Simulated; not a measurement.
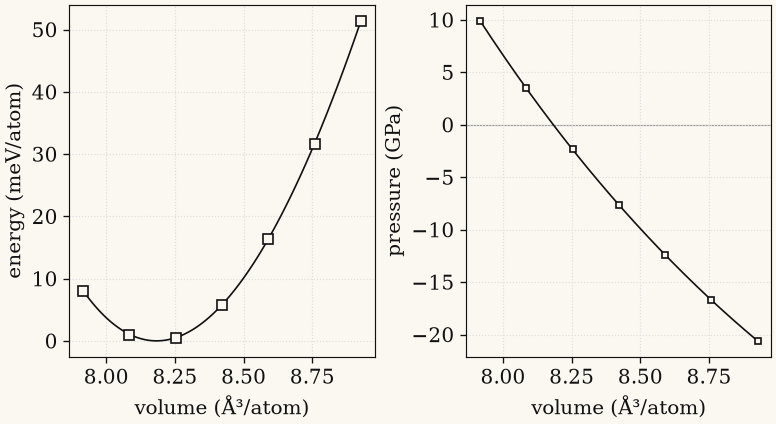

Plotted: energy and pressure against volume for AlN, space group Fm-3m (No. 225).

Cell as given: a = 2.877 Å, b = 2.877 Å, c = 2.877 Å, α = 60.00°, β = 60.00°, γ = 60.00°; 2 atoms.

Calculation: plane-wave DFT, no spin polarisation; energies at scaled volumes of the given cell, shape and fractions fixed, counted from the fit's minimum, third-order Birch-Murnaghan fit. Level: PBE0.

k mesh 6×6×6; occupations Fermi–Dirac; smearing width 0.05 eV; potentials built-in PAW; wave cutoff 420 eV; density cutoff 1680 eV.

The numbers behind the figure:

| volume (Å³/atom) | energy (meV/atom) | pressure (GPa) |
| --- | --- | --- |
| 7.9161 | 8.02 | 9.93 |
| 8.0845 | 1.00 | 3.49 |
| 8.2530 | 0.53 | −2.35 |
| 8.4214 | 5.85 | −7.62 |
| 8.5898 | 16.41 | −12.39 |
| 8.7583 | 31.67 | −16.71 |
| 8.9267 | 51.45 | −20.60 |

Caveats: coarse k mesh.

The PBE0 equation of state behind this (2 atoms in its input) took 30 s of wall time on 2 threads of Arm Neoverse V1. The host was shared with other jobs. The program was a development build.
